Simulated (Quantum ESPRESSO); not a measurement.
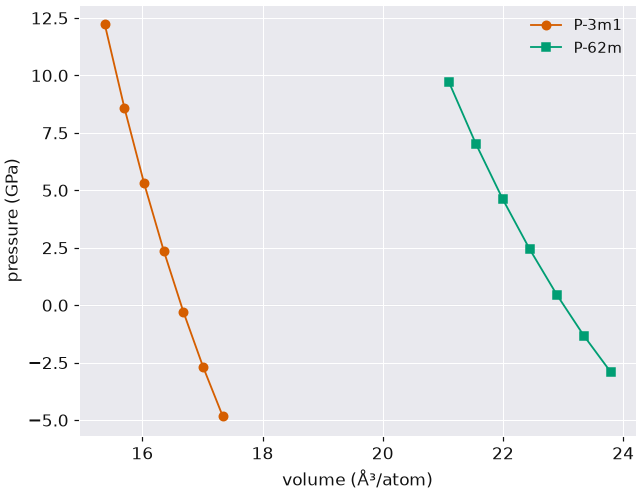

The picture above shows the pressure against volume, with one curve for each structure, for La₂O₃.

Calculation (Quantum ESPRESSO 7.5): plane-wave DFT, no spin polarisation; energies at scaled volumes of the given cell, shape and fractions fixed, counted from the fit's minimum, third-order Birch-Murnaghan fit. Level: PBE.

| setting | value |
| --- | --- |
| occupations | Fermi–Dirac |
| smearing width | 0.05 eV |
| potentials | SSSP 1.3 efficiency PBE |
| wave cutoff | 748.3 eV |
| density cutoff | 5987 eV |

Settings that differ: P-3m1: k mesh 8×8×5; P-62m: k mesh 5×5×8.

Give the values behind the plot as a table.

P-3m1:
```
volume (Å³/atom)  pressure (GPa)
           15.38           12.23
           15.70            8.59
           16.03            5.31
           16.36            2.37
           16.68           -0.29
           17.01           -2.68
           17.34           -4.83
```

P-62m:
```
volume (Å³/atom)  pressure (GPa)
           21.10            9.72
           21.55            7.03
           22.00            4.61
           22.45            2.43
           22.89            0.46
           23.34           -1.32
           23.79           -2.91
```

Caveats: the atomic fractions, and in a volume scan the shape, are frozen while scaling, which makes layered, chain and framework solids too stiff.

Cost: of two timed runs behind this (PBE equation of state; inputs of 5 atoms), the shorter needed 15 min of wall time and the longer 20 min, on 2 MPI ranks of Intel Xeon 6975P-C (Granite Rapids) or Intel Xeon Platinum 8375C (Ice Lake). Launch command: `OMP_NUM_THREADS=1 mpirun -n 2 pw.x -nk 2 -in pw.in > pw.out`. The hosts were shared with other jobs.
